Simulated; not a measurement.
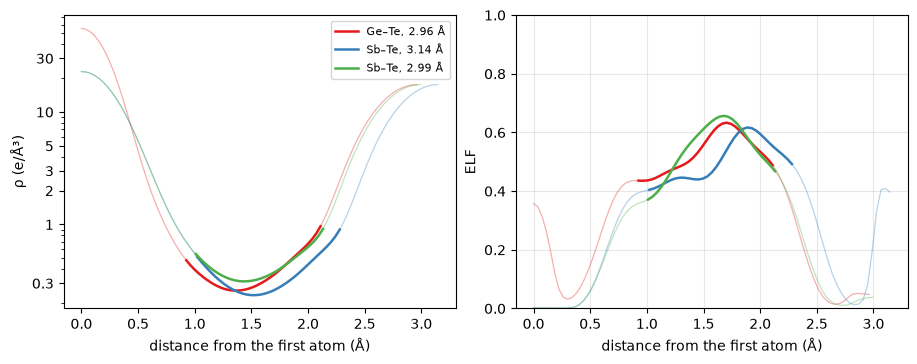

The picture shows: GeSb4Te7. Valence pseudo-density and ELF along straight lines between neighbouring atoms. Thin, pale parts lie inside the atomic spheres.

Space group P-3m1; a structure from a database of computed crystals, not necessarily the ambient phase.

These are results of DFT PBEsol, scalar-relativistic, plane waves, PAW, not measurements.

In a PAW calculation such maps are meaningful between the atoms, not at the nuclei.

**Compare the contacts.**

Ge–Te (2.96 Å): ρ at the midpoint is about 0.27 e/Å³; the ELF peaks at about 0.65 in the valence shell of Te, 1.3 Å from its nucleus, and is about 0.55 at the midpoint.
Sb–Te (3.14 Å): the density is about 0.24 e/Å³ at the midpoint; the ELF peaks at about 0.60 in the valence shell of Te, 1.3 Å from its nucleus, and is about 0.45 at the midpoint.
Sb–Te (2.99 Å): ρ is about 0.32 e/Å³ halfway; the ELF peaks at about 0.65 in the valence shell of Te, 1.3 Å from its nucleus, and is about 0.60 at the midpoint.

A run of the PBEsol cell relaxation behind this (12 atoms in its input) took 3.7 min (wall time) on 4 threads of Arm Neoverse V2, with a peak memory of 1.9 GiB. The host was shared with other jobs. The program was a development build.
